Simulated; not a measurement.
# Te2Pt: a trial structure relaxed

Where does Te2Pt go from the start given, structure reported for this formula (P-3m1, No. 164)?

The COD entry's cell or inner coordinates are ideal or old and differ from later refinements, so a difference from it is no clean test against experiment.

Program: an electronic-structure code. Level of theory: DFT PBE, scalar-relativistic, plane waves, PAW. These are calculated values, not measurements.

## 1. The system as given

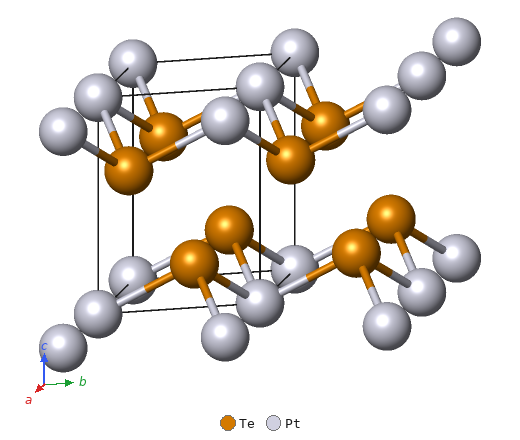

Start, viewed slightly off an axis; tellurium orange, platinum light grey. 2×2×1 cells are drawn. Atoms on the faces are drawn again on the opposite ones.

Structure file:

```cif
data_structure
_symmetry_space_group_name_H-M 'P 1'
_symmetry_Int_Tables_number 1
_cell_length_a 4.0180
_cell_length_b 4.0180
_cell_length_c 5.2120
_cell_angle_alpha 90.000
_cell_angle_beta 90.000
_cell_angle_gamma 120.000
_cell_volume 72.87
loop_
_atom_site_label
_atom_site_type_symbol
_atom_site_fract_x
_atom_site_fract_y
_atom_site_fract_z
_atom_site_occupancy
Te1 Te 0.33333 0.66667 0.25000 1
Te2 Te 0.66667 0.33333 0.75000 1
Pt1 Pt 0.00000 0.00000 0.00000 1
```

## 2. Probe: one point at the start

input.yaml reads:

```yaml
crystal:
  lattice:
    - [4.0179999686, 0.0, 0.0]
    - [-2.0089999843, 3.4796900453, 0.0]
    - [0.0, 0.0, 5.212]
  atoms:
    - { symbol: Te, position: [0.3333333333, 0.6666666667, 0.25] }
    - { symbol: Te, position: [0.6666666667, 0.3333333333, 0.75] }
    - { symbol: Pt, position: [0.0, 0.0, 0.0] }
basis:
  ecutwfc: 420
kpoints:
  mp_grid: { grid: [6, 6, 4] }
hamiltonian:
  xc: pbe
scf:
  occupations: { method: gaussian, width: 0.1 }
  lower_state_search: "off"
output:
  forces: true
  stress: true
  eigenvalues: true
```

Log, cut to the lines that bear on the results:

```text
Warning: RAYON_NUM_THREADS=1 ignored (pool sized by the plan → 1); use --threads N
[...]
Pseudopotentials: kind: paw
Pseudopotential: Te, paw, valence charge 16, recommended cutoff 420 eV (normal), Te.paw
Pseudopotential: Pt, paw, valence charge 18, recommended cutoff 420 eV (normal), Pt.paw
Functional definition: PBE
[...]
Crystal: 3 atoms, lattice volume = 72.871 Å³
Basis set: ecut = 420 eV, 1409 PW (Γ), exchange–correlation on 54×54×72 points (8 copies of the dense FFT grid, shifted against one another)
Bands: 30, of which v1, the nominal top of the filled ones, is band 25 counted from 1 (24 counted from 0)
Symmetry: 12 space group operations
Space group: P-3m1 (ITA 164), of the structure as read, at distance tolerance 4.2e-5 Å
[...]
SCF iter   6: F=-26483.973803 eV  HF=-26483.973803 eV  |F-HF|=4.09e-9  |Δ(HF+E_count)|=   9.34e-8  Δρ=4.46e-6  dr2=1.61e-8  ethr=2.00e-10  ⟨swp⟩=8.4  Hψ=3230  notcnv=0
[...]
SCF converged after 6 iterations
Free energy (F): -26483.973803 eV
[...]
E sigma→0 (E₀):  -26483.971989 eV
Entropy (-TS):   -0.003628 eV (-1.209 meV/atom)
Fermi energy:    14.041684 eV
[...]
--- Forces (eV/Å), atoms counted from 1 ---
  atom   1  Te     0.00000000    -0.00000000     0.96335094
  atom   2  Te    -0.00000000     0.00000000    -0.96335094
  atom   3  Pt    -0.00000000     0.00000000     0.00000000
[...]
--- Stress (GPa, compression-positive) ---
        8.230575      -0.000000      -0.000000
       -0.000000       8.230575       0.000000
        0.000000      -0.000000       7.045161
  P = ⅓ Tr σ = 7.8354 GPa (78.354 kbar)
--- Band table (eV; the first three rows and the last of 24) ---
[...]
```

Run time: 2.6 s. Hardware: 1 thread of an Arm CPU, shared host; peak memory 0.33 GiB.

From the probe: pressure 7.8 GPa, largest force 0.96 eV/Å, gap on this mesh none (metal). Stress or forces are large, so a loose relaxation on a coarse mesh comes first.

## 3. Rough relaxation on the coarse mesh

input.yaml, as its differences from that of step 2:

```diff
@@ -22 +22,6 @@
   eigenvalues: true
+relax:
+  adjacent_minimum: "off"
+  f_tol: 0.04
+  max_steps: 70
+  cell: { stress_tol: 0.4 }
```

Log:

```text
Warning: RAYON_NUM_THREADS=1 ignored (pool sized by the plan → 1); use --threads N
Engine: dft, aarch64-unknown-linux-gnu
[... 4 set-up lines as earlier in the session ...]
  parameter kappa = 0.804
  parameter beta = 0.06672455060314922
  exchange = pbe_x(kappa = kappa, mu = beta*pi^2/3)
  correlation = pbe_c(beta = beta)
Crystal: 3 atoms, lattice volume = 72.871 Å³
Basis set: ecut = 420 eV, 1409 PW (Γ), exchange–correlation on 54×54×72 points (8 copies of the dense FFT grid, shifted against one another)
Bands: 30, of which v1, the nominal top of the filled ones, is band 25 counted from 1 (24 counted from 0)
[... 2 set-up lines as earlier in the session ...]
k-points: 24 of 144
Non-local potential: Te, projectors of the file, l = 0: 2, l = 1: 2, l = 2: 2, l = 3: 2
Non-local potential: Pt, projectors of the file, l = 0: 3, l = 1: 2, l = 2: 2, l = 3: 1
PAW form: soft (Blöchl's): semilocal exchange-correlation on the pseudo side does not see the compensation charge
PAW one-centre angular grid: Te, 590 points (default); XC on 64 Gauss nodes
PAW one-centre angular grid: Pt, 590 points (default); XC on 64 Gauss nodes
Initial density: superposition of atomic densities (neutral atoms: chi_scale 0, normalization atom), corrected by the library's trained network
Initial wavefunctions: pseudopotential atomic-orbital guess
Functional: x = pbe(κ = 0.804, μ = 0.2195149727645171), c = pbe(β = 0.06672455060314922)
SCF iter   1: F=—  HF=-26483.973923 eV  |F-HF|=—  |Δ(HF+E_count)|=         —  Δρ=2.74e-3  dr2=5.28e-3  ethr=1.77e-3  ⟨swp⟩=6.3  Hψ=3114  notcnv=0
preconditioner: auto → LDOS  [metal: Δε(μ)=0.071 eV  Ē_g=9.166 eV  σ=0.100 eV  W_gap=0.38  n_scr=22 (ndim 8)  ℏωp=20.4 eV  f_vac=0.016  D(μ)=0.72/eV (n_scr^D=2)  β→1.0]
SCF iter   2: F=—  HF=-26483.975647 eV  |F-HF|=—  |Δ(HF+E_count)|=   1.72e-3  Δρ=2.65e-3  dr2=7.10e-3  ethr=1.06e-5  ⟨swp⟩=2.0  Hψ=1520  notcnv=0  defer=1
SCF iter   3: F=—  HF=-26483.973844 eV  |F-HF|=—  |Δ(HF+E_count)|=   1.80e-3  Δρ=3.79e-4  dr2=1.16e-4  ethr=1.06e-5  ⟨swp⟩=2.0  Hψ=1277  notcnv=0  defer=1
SCF iter   4: F=—  HF=-26483.973820 eV  |F-HF|=—  |Δ(HF+E_count)|=   2.42e-5  Δρ=8.34e-5  dr2=9.06e-6  ethr=2.33e-7  ⟨swp⟩=2.0  Hψ=1273  notcnv=0  defer=1
SCF iter   5: F=—  HF=-26483.973803 eV  |F-HF|=—  |Δ(HF+E_count)|=   1.73e-5  Δρ=2.35e-5  dr2=7.24e-7  ethr=1.81e-8  ⟨swp⟩=2.0  Hψ=1208  notcnv=0  defer=1
SCF iter   6: F=-26483.973803 eV  HF=-26483.973803 eV  |F-HF|=4.08e-9  |Δ(HF+E_count)|=   9.33e-8  Δρ=4.46e-6  dr2=1.61e-8  ethr=2.00e-10  ⟨swp⟩=8.4  Hψ=3221  notcnv=0
SCF 1 converged in 6 iterations: F = -26483.973803 eV  dr2 = 1.61e-8
relax step   1: F+E_penalty+E_count = -26483.97380275 eV  Δ(F+E_penalty+E_count) = +0.000e0 eV  max|allowed force component| = 9.634e-1 eV/Å  Δτ_max = 0.0000 Å  P = +7.835 GPa  Ω = 72.871 Å³  (6 SCF iters, dr2 threshold 1.00e-7 eV, accepted)
Crystal: 3 atoms, lattice volume = 80.781 Å³
Basis set: ecut = 420 eV, 1573 PW (Γ), exchange–correlation on 54×54×72 points (8 copies of the dense FFT grid, shifted against one another)
Initial density: handed on by an earlier stage of this run
Initial wavefunctions: those handed on with the density
iter 1 solved again at ethr=6.62e-4 eV; its pass at ethr=3.10e-3 eV (dr2=3.31e-1 eV) is discarded
SCF iter   1: F=—  HF=-26483.762532 eV  |F-HF|=—  |Δ(HF+E_count)|=         —  Δρ=1.69e-2  dr2=3.34e-1  ethr=6.62e-4  ⟨swp⟩=1.0  Hψ=4141  notcnv=0
preconditioner: auto → LDOS  [metal: Δε(μ)=0.072 eV  Ē_g=8.204 eV  σ=0.100 eV  W_gap=0.37  n_scr=22 (ndim 8)  ℏωp=19.4 eV  f_vac=0.021  D(μ)=1.71/eV (n_scr^D=8)  β→1.0]
SCF iter   2: F=—  HF=-26483.730429 eV  |F-HF|=—  |Δ(HF+E_count)|=   3.21e-2  Δρ=6.31e-3  dr2=4.02e-2  ethr=6.62e-4  ⟨swp⟩=2.2  Hψ=1019  notcnv=0
SCF iter   3: F=—  HF=-26483.725998 eV  |F-HF|=—  |Δ(HF+E_count)|=   4.43e-3  Δρ=1.69e-3  dr2=2.39e-3  ethr=8.04e-5  ⟨swp⟩=2.0  Hψ=1523  notcnv=0
SCF iter   4: F=—  HF=-26483.725613 eV  |F-HF|=—  |Δ(HF+E_count)|=   3.85e-4  Δρ=2.16e-4  dr2=5.92e-5  ethr=4.78e-6  ⟨swp⟩=2.0  Hψ=1261  notcnv=0
SCF iter   5: F=—  HF=-26483.725618 eV  |F-HF|=—  |Δ(HF+E_count)|=   4.73e-6  Δρ=8.10e-5  dr2=6.18e-6  ethr=1.18e-7  ⟨swp⟩=2.0  Hψ=1216  notcnv=0
SCF iter   6: F=-26483.725617 eV  HF=-26483.725617 eV  |F-HF|=4.67e-8  |Δ(HF+E_count)|=   7.61e-7  Δρ=1.90e-5  dr2=2.53e-7  ethr=6.00e-10  ⟨swp⟩=6.7  Hψ=4051  notcnv=0
SCF 2 converged in 6 iterations: F = -26483.725617 eV  dr2 = 2.53e-7
relax step   2: F+E_penalty+E_count = -26483.72561680 eV  Δ(F+E_penalty+E_count) = +2.482e-1 eV  max|allowed force component| = 1.430e0 eV/Å  Δτ_max = 0.1903 Å  P = -7.213 GPa  Ω = 80.781 Å³  energy of the carried Pulay correction = -2.014e-3 eV  (6 SCF iters, dr2 threshold 3.00e-7 eV, rejected (line search))
Crystal: 3 atoms, lattice volume = 77.842 Å³
Basis set: ecut = 420 eV, 1529 PW (Γ), exchange–correlation on 54×54×72 points (8 copies of the dense FFT grid, shifted against one another)
iter 1 solved again at ethr=1.82e-4 eV; its pass at ethr=3.10e-3 eV (dr2=9.12e-2 eV) is discarded
SCF iter   1: F=—  HF=-26484.109442 eV  |F-HF|=—  |Δ(HF+E_count)|=         —  Δρ=1.05e-2  dr2=9.45e-2  ethr=1.82e-4  ⟨swp⟩=1.0  Hψ=3737  notcnv=0
preconditioner: auto → LDOS  [insulator: Δε(μ)=0.226 eV  Ē_g=8.642 eV  σ=0.100 eV  W_gap=0.66  n_scr=22 (ndim 8)  ℏωp=19.7 eV  f_vac=0.016  D(μ)=0.78/eV (n_scr^D=2)  ε∞_Penn≈6.2  β→1.0]
SCF iter   2: F=—  HF=-26484.122516 eV  |F-HF|=—  |Δ(HF+E_count)|=   1.31e-2  Δρ=1.04e-2  dr2=1.53e-1  ethr=1.82e-4  ⟨swp⟩=2.2  Hψ=1425  notcnv=0
SCF iter   3: F=—  HF=-26484.095764 eV  |F-HF|=—  |Δ(HF+E_count)|=   2.68e-2  Δρ=1.10e-3  dr2=6.56e-4  ethr=1.82e-4  ⟨swp⟩=2.0  Hψ=1153  notcnv=0  defer=7
SCF iter   4: F=—  HF=-26484.095890 eV  |F-HF|=—  |Δ(HF+E_count)|=   1.25e-4  Δρ=2.03e-4  dr2=2.44e-5  ethr=1.31e-6  ⟨swp⟩=2.0  Hψ=1279  notcnv=0  defer=8
SCF iter   5: F=—  HF=-26484.095893 eV  |F-HF|=—  |Δ(HF+E_count)|=   3.31e-6  Δρ=5.50e-5  dr2=1.90e-6  ethr=4.88e-8  ⟨swp⟩=2.0  Hψ=1208  notcnv=0  defer=8
SCF iter   6: F=—  HF=-26484.095892 eV  |F-HF|=—  |Δ(HF+E_count)|=   9.08e-7  Δρ=2.18e-5  dr2=4.52e-7  ethr=3.81e-9  ⟨swp⟩=2.0  Hψ=1210  notcnv=0  defer=8
SCF iter   7: F=—  HF=-26484.095892 eV  |F-HF|=—  |Δ(HF+E_count)|=   5.06e-9  Δρ=4.67e-6  dr2=1.46e-8  ethr=9.03e-10  ⟨swp⟩=2.0  Hψ=1209  notcnv=0  defer=8
SCF iter   8: F=-26484.095892 eV  HF=-26484.095892 eV  |F-HF|=3.71e-10  |Δ(HF+E_count)|=   9.77e-9  Δρ=9.70e-7  dr2=4.55e-10  ethr=3.84e-12  ⟨swp⟩=8.0  Hψ=2982  notcnv=0
SCF 3 converged in 8 iterations: F = -26484.095892 eV  dr2 = 4.55e-10
relax step   3: F+E_penalty+E_count = -26484.09589216 eV  Δ(F+E_penalty+E_count) = -1.221e-1 eV  max|allowed force component| = 1.893e-1 eV/Å  Δτ_max = 0.0394 Å  P = -1.022 GPa  Ω = 77.842 Å³  energy of the carried Pulay correction = -1.290e-3 eV  (8 SCF iters, accepted)
Crystal: 3 atoms, lattice volume = 78.462 Å³
Basis set: ecut = 420 eV, 1555 PW (Γ), exchange–correlation on 54×54×72 points (8 copies of the dense FFT grid, shifted against one another)
iter 1 solved again at ethr=2.37e-6 eV; its pass at ethr=3.10e-3 eV (dr2=1.18e-3 eV) is discarded
SCF iter   1: F=—  HF=-26484.101837 eV  |F-HF|=—  |Δ(HF+E_count)|=         —  Δρ=1.52e-3  dr2=1.01e-3  ethr=2.37e-6  ⟨swp⟩=2.2  Hψ=4185  notcnv=0
preconditioner: auto → LDOS  [insulator: Δε(μ)=0.177 eV  Ē_g=8.704 eV  σ=0.100 eV  W_gap=0.55  n_scr=22 (ndim 8)  ℏωp=19.7 eV  f_vac=0.022  D(μ)=0.71/eV (n_scr^D=2)  ε∞_Penn≈6.1  β→1.0]
SCF iter   2: F=—  HF=-26484.101802 eV  |F-HF|=—  |Δ(HF+E_count)|=   3.44e-5  Δρ=5.72e-4  dr2=4.87e-4  ethr=2.02e-6  ⟨swp⟩=2.9  Hψ=1351  notcnv=0
SCF iter   3: F=—  HF=-26484.101730 eV  |F-HF|=—  |Δ(HF+E_count)|=   7.20e-5  Δρ=3.53e-4  dr2=1.88e-4  ethr=9.74e-7  ⟨swp⟩=2.2  Hψ=1193  notcnv=0
SCF iter   4: F=—  HF=-26484.101691 eV  |F-HF|=—  |Δ(HF+E_count)|=   3.96e-5  Δρ=1.00e-4  dr2=1.63e-5  ethr=3.76e-7  ⟨swp⟩=1.5  Hψ=754  notcnv=0
SCF iter   5: F=—  HF=-26484.101688 eV  |F-HF|=—  |Δ(HF+E_count)|=   2.59e-6  Δρ=1.75e-5  dr2=3.54e-7  ethr=3.27e-8  ⟨swp⟩=2.7  Hψ=1126  notcnv=0
SCF iter   6: F=-26484.101688 eV  HF=-26484.101688 eV  |F-HF|=5.91e-9  |Δ(HF+E_count)|=   3.08e-8  Δρ=3.77e-6  dr2=1.39e-8  ethr=6.00e-10  ⟨swp⟩=5.6  Hψ=2838  notcnv=0
SCF 4 converged in 6 iterations: F = -26484.101688 eV  dr2 = 1.39e-8
relax step   4: F+E_penalty+E_count = -26484.10168795 eV  Δ(F+E_penalty+E_count) = -5.796e-3 eV  max|allowed force component| = 3.181e-2 eV/Å  Δτ_max = 0.0310 Å  P = -0.271 GPa  Ω = 78.462 Å³  energy of the carried Pulay correction = -1.445e-3 eV  (6 SCF iters, dr2 threshold 3.00e-7 eV, accepted)
Crystal: 3 atoms, lattice volume = 77.890 Å³
iter 1 solved again at ethr=1.05e-6 eV; its pass at ethr=3.10e-3 eV (dr2=5.26e-4 eV) is discarded
SCF iter   1: F=—  HF=-26484.102804 eV  |F-HF|=—  |Δ(HF+E_count)|=         —  Δρ=7.84e-4  dr2=4.68e-4  ethr=1.05e-6  ⟨swp⟩=2.5  Hψ=3829  notcnv=0
preconditioner: auto → LDOS  [insulator: Δε(μ)=0.185 eV  Ē_g=8.732 eV  σ=0.100 eV  W_gap=0.59  n_scr=22 (ndim 8)  ℏωp=19.7 eV  f_vac=0.020  D(μ)=0.76/eV (n_scr^D=2)  ε∞_Penn≈6.1  β→1.0]
SCF iter   2: F=—  HF=-26484.102865 eV  |F-HF|=—  |Δ(HF+E_count)|=   6.16e-5  Δρ=6.97e-4  dr2=6.38e-4  ethr=9.35e-7  ⟨swp⟩=2.0  Hψ=1262  notcnv=0
SCF iter   3: F=—  HF=-26484.102750 eV  |F-HF|=—  |Δ(HF+E_count)|=   1.15e-4  Δρ=1.26e-4  dr2=1.66e-5  ethr=9.35e-7  ⟨swp⟩=2.0  Hψ=909  notcnv=0
SCF iter   4: F=—  HF=-26484.102726 eV  |F-HF|=—  |Δ(HF+E_count)|=   2.41e-5  Δρ=1.87e-5  dr2=2.41e-7  ethr=6.00e-10  ⟨swp⟩=5.1  Hψ=3605  notcnv=0
SCF iter   5: F=-26484.102726 eV  HF=-26484.102726 eV  |F-HF|=2.03e-8  |Δ(HF+E_count)|=   5.80e-8  Δρ=4.76e-6  dr2=3.01e-8  ethr=4.82e-10  ⟨swp⟩=2.9  Hψ=2872  notcnv=0
SCF 5 converged in 5 iterations: F = -26484.102726 eV  dr2 = 3.01e-8
relax step   5: F+E_penalty+E_count = -26484.10272647 eV  Δ(F+E_penalty+E_count) = -1.039e-3 eV  max|allowed force component| = 8.164e-3 eV/Å  Δτ_max = 0.0074 Å  P = +0.228 GPa  Ω = 77.890 Å³  energy of the carried Pulay correction = -1.302e-3 eV  (5 SCF iters, dr2 threshold 3.00e-7 eV, accepted)
Basis set: ecut = 420 eV, 1555 PW (Γ), exchange–correlation on 60×60×80 points (8 copies of the dense FFT grid, shifted against one another)
Initial wavefunctions: pseudopotential atomic-orbital guess (no wavefunctions were taken with the density)
iter 1 solved again at ethr=1.57e-7 eV; its pass at ethr=3.10e-3 eV (dr2=7.85e-5 eV) is discarded
SCF iter   1: F=—  HF=-26484.102737 eV  |F-HF|=—  |Δ(HF+E_count)|=         —  Δρ=3.61e-4  dr2=3.18e-6  ethr=1.57e-7  ⟨swp⟩=3.9  Hψ=4921  notcnv=0
preconditioner: auto → LDOS  [insulator: Δε(μ)=0.183 eV  Ē_g=8.735 eV  σ=0.100 eV  W_gap=0.59  n_scr=22 (ndim 8)  ℏωp=19.7 eV  f_vac=0.019  D(μ)=0.77/eV (n_scr^D=2)  ε∞_Penn≈6.1  β→1.0]
SCF iter   2: F=—  HF=-26484.103872 eV  |F-HF|=—  |Δ(HF+E_count)|=   1.13e-3  Δρ=2.12e-5  dr2=2.22e-7  ethr=6.37e-9  ⟨swp⟩=2.0  Hψ=1321  notcnv=0
SCF iter   3: F=—  HF=-26484.103871 eV  |F-HF|=—  |Δ(HF+E_count)|=   2.44e-7  Δρ=7.13e-6  dr2=5.28e-8  ethr=4.44e-10  ⟨swp⟩=2.0  Hψ=1321  notcnv=0
SCF iter   4: F=—  HF=-26484.103871 eV  |F-HF|=—  |Δ(HF+E_count)|=   9.47e-8  Δρ=1.89e-6  dr2=3.48e-9  ethr=1.06e-10  ⟨swp⟩=2.0  Hψ=1222  notcnv=0
SCF iter   5: F=-26484.103871 eV  HF=-26484.103871 eV  |F-HF|=8.37e-10  |Δ(HF+E_count)|=   4.49e-9  Δρ=9.40e-7  dr2=1.17e-9  ethr=3.84e-12  ⟨swp⟩=6.2  Hψ=2875  notcnv=0
SCF 6 converged in 5 iterations: F = -26484.103871 eV  dr2 = 1.17e-9
relax step   6: F+E_penalty+E_count = -26484.10387142 eV  Δ(F+E_penalty+E_count) = -1.145e-3 eV  max|allowed force component| = 8.235e-3 eV/Å  Δτ_max = 0.0000 Å  P = +0.218 GPa  Ω = 77.890 Å³  stress off target by 2.47e-1 GPa  SCF on the basis re-selected at this cell (its energy is not comparable with the rows above)  (5 SCF iters)
basis re-selected at this cell: Δ(F+E_penalty+E_count) = -1.145e-3 eV, ΔP = -0.010 GPa vs the last step (what re-selecting the basis moved, of the pressure what is left beyond the Pulay correction that the steps carried, after the strain that the cell walked since its last selection, with what the two solves' SCF thresholds leave and, on support functions, any second-order correction that the steps lacked; it is no measure of the basis error at this ecutwfc). The dense FFT grid was sized anew with the basis: this SCF ran on 30×30×40 points, the steps before it on 27×27×36, so part of this shift can come from that change (see relax.cell in the input reference). This SCF's stress stands 2.47e-1 GPa from its target on what of the cell is left free (relax.cell.stress_tol is 4.00e-1 GPa) and its largest allowed force component is 8.24e-3 eV/Å (relax.f_tol is 4.00e-2 eV/Å): within both
SCF converged after 5 iterations
Free energy (F): -26484.103871 eV
Harris-Foulkes:  -26484.103871 eV  (|F-HF|=8.37e-10)
Internal energy: -26484.100018 eV  (E = F + TS)
E sigma→0 (E₀):  -26484.101945 eV
Entropy (-TS):   -0.003854 eV (-1.285 meV/atom)
Fermi energy:    12.670851 eV
--- Per-component energies (eV) ---
  E_band       = -747.279305
  E_kinetic    = 999.038369
  E_local      = -4738.780815  (includes V_loc(G=0)·N_el)
  E_nonlocal   = -421.571267
  E_hartree    = 2487.479289
  E_xc         = -510.769132
  E_vxc        = -511.693336  (∫ρ·V_xc dr)
  E_paw        = -18779.071954  (= ΣΔE_a)
  E_vpaw       = -1049.228984  (= ΣTr[D̂ρ^β])
  E_aug_tail   = -0.000134  (compensation charges beyond the density's cutoff)
  E_ewald      = -5520.424374
  E_smearing   = -0.003854  (= −TS)
  E_closure    = -0.000000  (closes the sum)
  Σ components = -26484.103871   (vs F -26484.103871, Δ=0.00e0)
--- Forces (eV/Å), atoms counted from 1 ---
  atom   1  Te     0.00000000    -0.00000000     0.00823531
  atom   2  Te    -0.00000000     0.00000000    -0.00823531
  atom   3  Pt     0.00000000    -0.00000000     0.00000000
  max |Σ_I F_I| component: 5.78e-19 eV/Å
--- Stress (GPa, compression-positive) ---
        0.246754      -0.000000      -0.000000
       -0.000000       0.246754      -0.000000
       -0.000000      -0.000000       0.159700
  P = ⅓ Tr σ = 0.2177 GPa (2.177 kbar)
--- Band table (eV; the first three rows and the last of 24) ---
  k-point 0: bands = ["-86.3749", "-40.6264", "-40.6264", "-40.5387", "-24.8032", "-24.8032", "-24.7945", "-24.7925", "-24.7910", "-24.7910", "-24.7903", "-24.7903", "-24.7853", "-24.7853", "-0.9617", "2.0123", "6.2850", "7.1963", "7.1963", "9.0603", "9.0603", "10.0825", "12.1888", "12.1888", "13.7621", "13.7621", "13.9267", "15.6052", "16.6321", "18.6188"]
  k-point 1: bands = ["-86.3749", "-40.6264", "-40.6264", "-40.5387", "-24.8014", "-24.8014", "-24.7943", "-24.7929", "-24.7929", "-24.7927", "-24.7903", "-24.7903", "-24.7852", "-24.7852", "-0.7184", "1.3607", "7.1783", "7.2303", "7.2303", "9.0475", "9.0475", "10.1520", "11.8792", "11.8792", "12.6143", "14.2517", "14.2517", "16.0516", "17.5313", "18.2674"]
  k-point 2: bands = ["-86.3749", "-40.6264", "-40.6264", "-40.5387", "-24.7982", "-24.7982", "-24.7959", "-24.7959", "-24.7940", "-24.7930", "-24.7907", "-24.7907", "-24.7850", "-24.7850", "-0.2817", "0.6079", "7.2651", "7.2651", "8.1931", "9.0361", "9.0361", "10.4468", "11.1573", "11.6414", "11.6414", "14.7383", "14.7383", "16.7930", "17.8371", "17.8371"]
  k-point 23: bands = ["-86.3748", "-40.6283", "-40.6283", "-40.5385", "-24.7992", "-24.7992", "-24.7962", "-24.7952", "-24.7898", "-24.7898", "-24.7896", "-24.7868", "-24.7865", "-24.7865", "1.1463", "1.1463", "6.9185", "6.9741", "6.9741", "8.7465", "8.7465", "8.9027", "9.3063", "10.1177", "10.1177", "14.8290", "14.8290", "18.1694", "19.1225", "19.1225"]
--- Relaxed structure (5 steps of the walk, 4 accepted, 1 SCFs on fresh bases) ---
  F+E_penalty+E_count = -26484.10387142 eV   max|allowed force component| = 8.235e-3 eV/Å   (the final SCF, on the basis selected at the relaxed cell)
  cell:  # Å, volume = 77.8902 Å³
    - [4.081778702769181, -2.4702307237933227e-34, 1.534787001521101e-17]
    - [-2.0408893513845907, 3.534924049224402, -7.673935007605507e-18]
    - [1.9908685700201286e-17, -2.7236476450807346e-33, 5.398250848597014]
  atoms:
    - { symbol: Te, position: [0.33333333333333337, 0.6666666666666667, 0.25304407452420075] }
    - { symbol: Te, position: [0.6666666666666667, 0.33333333333333337, 0.7469559254757993] }
    - { symbol: Pt, position: [1.3750722286371744e-34, -1.1915139371352261e-35, 8.211520185841374e-36] }
```

It took 16 s on 1 thread of an Arm CPU, shared host; peak memory 0.34 GiB.

Step by step:

| step | E - E(step 1) (eV/cell) | largest force component (eV/Å) | pressure (GPa) | volume (Å³) |
| --- | --- | --- | --- | --- |
| 1 | 0.0000 | 0.9634 | 7.84 | 72.87 |
| 2 | 0.2482 | 1.4296 | -7.21 | 80.78 |
| 3 | -0.1221 | 0.1893 | -1.02 | 77.84 |
| 4 | -0.1279 | 0.0318 | -0.27 | 78.46 |
| 5 | -0.1289 | 0.0082 | 0.23 | 77.89 |
| 6 | -0.1301 | 0.0082 | 0.22 | 77.89 |

Step 1 is the start. Step 6 repeats the geometry before it on a plane-wave basis chosen anew for that cell, so its energy need not be comparable with the rows above. The walk judges its steps with a correction for the finite basis (Pulay term) that this column leaves out, so accepted steps can climb here and lower ones be refused.

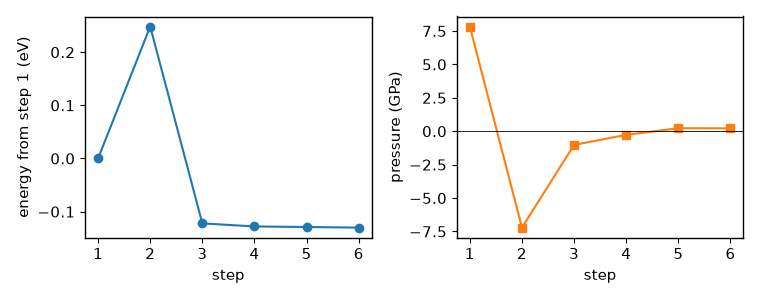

Energy and pressure along the relaxation.

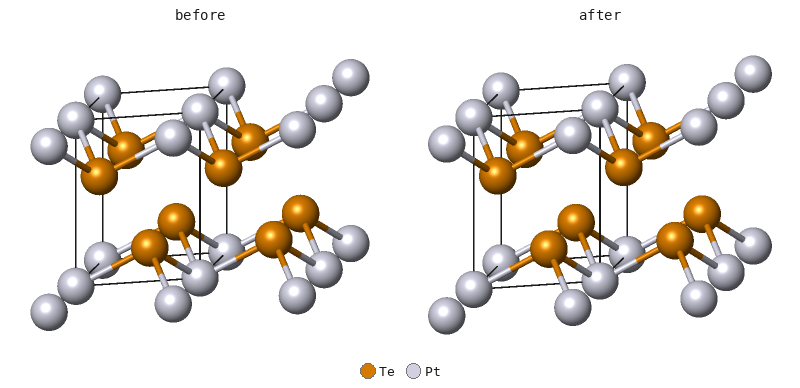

Before and after, at one scale.

|  | before | after | change |
| --- | --- | --- | --- |
| a (Å) | 4.018 | 4.082 | +1.6 % |
| b (Å) | 4.018 | 4.082 | +1.6 % |
| c (Å) | 5.212 | 5.398 | +3.6 % |
| volume (Å³/atom) | 24.29 | 25.96 | +6.9 % |
| shortest distance (Å) | 2.661 | 2.724 | +2.4 % |
| space group (0.01 Å) | P-3m1 | P-3m1 | same |

Forces and stress were held to the start's 12 operations: a distortion of lower symmetry was not tested.

(Part 1 of 2 ends here.)
